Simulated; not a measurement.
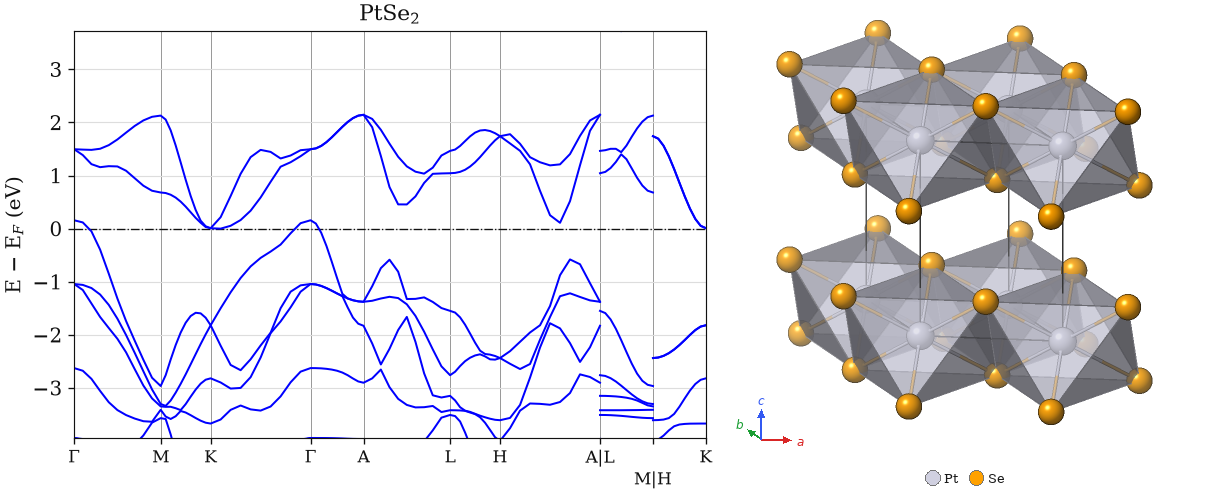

Band structure, beside the structure. Energies are counted from the Fermi level.

System: CdI2-type PtSe2, space group P-3m1, 3 atoms in the cell, relaxed with r2SCAN+rVV10; a = 3.729 Å, c = 5.277 Å (hexagonal axes).

Method: PBE, built-in PAW set, no spin polarisation, no spin-orbit coupling, 12×12×6 k mesh, 420 eV cutoff, Fermi-Dirac smearing of 0.02 eV.

### Is there a gap at the Fermi level?

A metal: bands cross the Fermi level along this path.

Spin-orbit coupling is left out, which matters for Pt and Se. The bands overlap only a little at an even electron count, and semilocal functionals can close small gaps, so the real material need not be a metal. The cell is at 4 GPa in this functional. Bands are joined in order of energy, so crossings between the computed points show as kinks or gaps.

Time and hardware: the PBE band structure behind this (3 atoms in its input) took 4.3 s of wall time on 2 threads (processor not recorded). The program was a development build.
